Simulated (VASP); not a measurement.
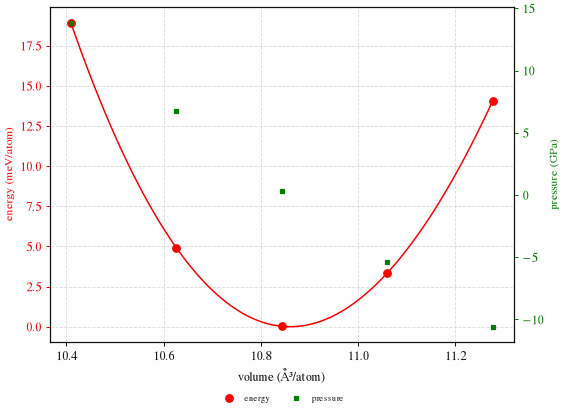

The figure shows the energy and pressure against volume for Cr, space group Im-3m (No. 229).

Cell as given: a = 2.415 Å, b = 2.415 Å, c = 2.415 Å, α = 109.47°, β = 109.47°, γ = 109.47°; 1 atom.

How it was computed, with VASP 6.6.1: plane-wave DFT, collinear spins; energies at scaled volumes of the given cell, shape and fractions fixed, counted from the fit's minimum, third-order Birch-Murnaghan fit. Level: LDA, collinear spin.

| setting | value |
| --- | --- |
| k mesh | 10×10×10 |
| occupations | Fermi–Dirac |
| smearing width | 0.05 eV |
| potentials | VASP PAW LDA potentials, recommended |
| wave cutoff | 520 eV |

How stiff is the solid, and where is its volume at rest?

Answer. A third-order Birch–Murnaghan fit gives V0 = 10.86 Å³/atom, B0 = 301 GPa and B′ = 4.2.

How does the pressure vary with volume?

Answer. It falls from 13.85 GPa at volume 10.41 Å³/atom to −10.58 GPa at 11.28 Å³/atom, and changes sign near 10.86 Å³/atom.

Cost: 6 timed runs behind this (LDA equation of state) needed 7.8 to 42 s of wall time each (median 8.1 s), on one MPI rank of Intel Xeon Platinum 8488C (Sapphire Rapids). Launch command: `mpirun -np 1 vasp_std > vasp.out`. The hosts were shared with other jobs, which can slow a run.
